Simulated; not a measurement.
Given this structure:

```
Al Ru
1.0
     2.97641    0.00000    0.00000
     0.00000    2.97641    0.00000
     0.00000    0.00000    2.97641
Al Ru
1 1
Cartesian
  0.0000 0.0000 0.0000
  1.4882 1.4882 1.4882
```

What does this file describe?

The stoichiometry is AlRu. It takes space group Pm-3m (No. 221) on a primitive cubic lattice. In terms of structure types, this is caesium chloride (CsCl, B2) type. The cell comprises 1 formula unit: 1 Al, 1 Ru. Around each Al lie eight Ru in a cubic arrangement at 2.58 Å. Ru is linked to eight Al in a cubic arrangement at 2.58 Å. Some metal-metal contacts may not be counted. The bonds build a three-dimensional framework.

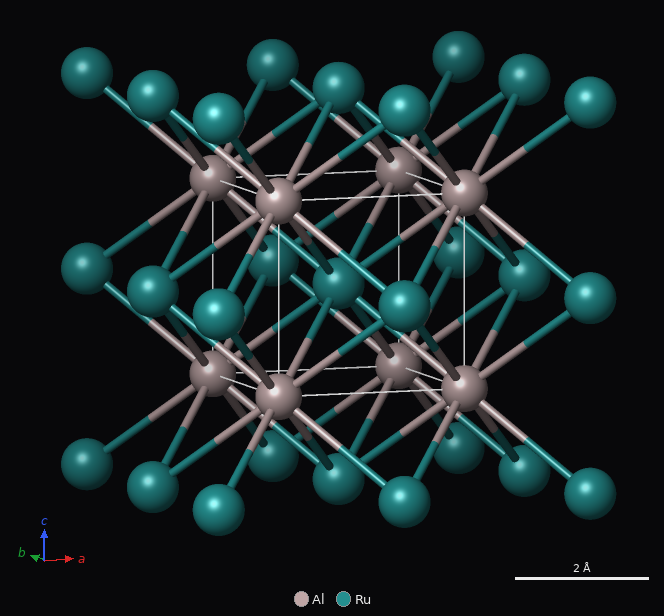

We look at a ball-and-stick model of the crystal slightly off an axis. The box is the conventional unit cell; atoms on or close to its faces, edges and corners are drawn wherever they repeat. Outside the box, the atoms bonded to those within are drawn. Colours: aluminium light grey, ruthenium teal.

Starting structure: a structure as deposited in the Crystallography Open Database. Earlier steps of the study may have refined or changed the cell and positions. It went into a calculation with the program.

Timing: the PBEsol single point behind this (2 atoms in its input) took 17 s on one thread of Arm Neoverse V1, with a peak memory of 0.33 GiB. Launch command: `dft run input.yaml --threads 1 --pin off --max-ram 2560MiB --backend cpu --events-out ev --progress --plain --runs-dir out`. The host was shared, so the time is rough. The program was a development build.
